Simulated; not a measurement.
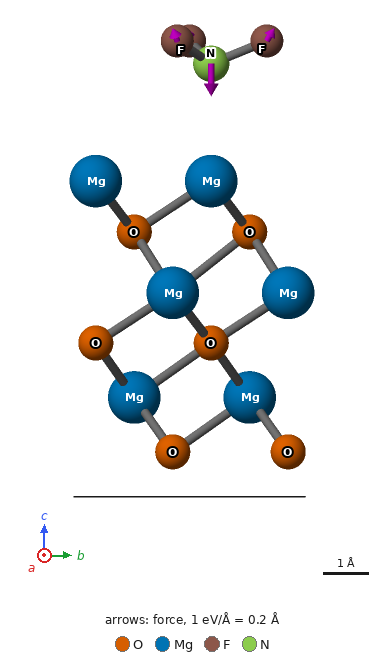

Starting geometry of a slab of composition Mg₁₂NO₁₂F₃ (cut from the Fm-3m phase) with the computed forces as purple arrows. Style: ball-and-stick. Shown: the cell of the calculation, outlined in the plane, without the vacuum (origin shifted), along the a axis.

Case: 1 NF3 a cell, donor, over a top Mg site. The slab is the (1 1 1) face of MgO with NF3 on it. 12 atoms are held fixed.

All numbers below come from DFT PBE+D3(BJ), scalar-relativistic, plane waves, PAW.

Input file:
```yaml
crystal:
  lattice:
    - [5.9506164682, 0.0, 0.0]
    - [-2.9753082341, 5.1533850297, 0.0]
    - [0.0, 0.0, 24.5818225009]
  atoms:
    - { symbol: O, position: [0.1666666667, 0.3333333333, 0.3254437298] }
    - { symbol: O, position: [0.1666666667, 0.8333333333, 0.3254437298] }
    - { symbol: O, position: [0.6666666667, 0.3333333333, 0.3254437298] }
    - { symbol: O, position: [0.6666666667, 0.8333333333, 0.3254437298] }
    - { symbol: Mg, position: [0.3333333333, 0.1666666667, 0.374856848] }
    - { symbol: Mg, position: [0.3333333333, 0.6666666667, 0.374856848] }
    - { symbol: Mg, position: [0.8333333333, 0.1666666667, 0.374856848] }
    - { symbol: Mg, position: [0.8333333333, 0.6666666667, 0.374856848] }
    - { symbol: O, position: [0.5, 0.5, 0.4242699662] }
    - { symbol: O, position: [0.5, 0.0, 0.4242699662] }
    - { symbol: O, position: [0.0, 0.5, 0.4242699662] }
    - { symbol: O, position: [0.0, 0.0, 0.4242699662] }
    - { symbol: Mg, position: [0.6666666667, 0.3333333333, 0.4698192251] }
    - { symbol: Mg, position: [0.6666666667, 0.8333333333, 0.4698192251] }
    - { symbol: Mg, position: [0.1666666667, 0.3333333333, 0.4698192251] }
    - { symbol: Mg, position: [0.1666666667, 0.8333333333, 0.4698192251] }
    - { symbol: O, position: [0.8333333333, 0.6666666667, 0.5251258311] }
    - { symbol: O, position: [0.8333333333, 0.1666666667, 0.5251258311] }
    - { symbol: O, position: [0.3333333333, 0.6666666667, 0.5251258311] }
    - { symbol: O, position: [0.3333333333, 0.1666666667, 0.5251258311] }
    - { symbol: Mg, position: [0.0, 0.5, 0.5712928624] }
    - { symbol: Mg, position: [0.0, 0.0, 0.5712928624] }
    - { symbol: Mg, position: [0.5, 0.5, 0.5712928624] }
    - { symbol: Mg, position: [0.5, 0.0, 0.5712928624] }
    - { symbol: F, position: [-0.2408354923, 0.4062107584, 0.698561701] }
    - { symbol: "N", position: [0.0, 0.5, 0.6778756839] }
    - { symbol: F, position: [0.1470615229, 0.7408479922, 0.698561701] }
    - { symbol: F, position: [0.0937739693, 0.3529412494, 0.698561701] }
basis:
  ecutwfc: 420
kpoints:
  mp_grid: { grid: [3, 3, 1] }
hamiltonian:
  xc: pbe
  dispersion: d3bj
scf:
  occupations: { method: gaussian, width: 0.05 }
output:
  forces: true
  eigenvalues: true
relax:
  adjacent_minimum: "off"
  f_tol: 0.04
  max_steps: 100
  constraints: [{ sites: [0, 1, 2, 3, 4, 5, 6, 7, 8, 9, 10, 11] }]
efield:
  axis: 3
  dipole_correction: true
  ramp_width: 0.04
```

Launched with:
```bash
dft run input.yaml --threads 4 --pin off --max-ram 10240MiB --backend cpu --events-out ev --progress --plain --runs-dir out
```

### What follows when this structure is relaxed?

It isn't relaxed: the largest force vector, on N26, is 3.64 eV/Å. The final displacements have little in common with the starting forces (cosine between the two patterns 0.11). Over 7 geometry steps the energy falls by 0.500 eV per cell of the calculation. The largest force component left free by the constraints goes from 3.6 to 0.007 eV/Å. The largest moves, 1.20 Å, are those of F25, F27 and F28. F25 goes along the normal (+c). By element the largest moves are F 1.20 Å, N 1.09 Å, Mg 0.01 Å. O stays in place. The lattice vectors keep their values. Among the contacts that change: F25–N26 1.351 → 1.399 Å. Bond angles that change, for instance: F25–N26–F27 106.7° → 101.9°. Cost: 110 s on 4 threads of Intel(R) Xeon(R) 6975P-C (Granite Rapids), on a shared host, peak memory 2.3 GiB.

Limits of the set-up: the periodic images lie only 6.0 Å apart, so the values are limited by the cell's size.
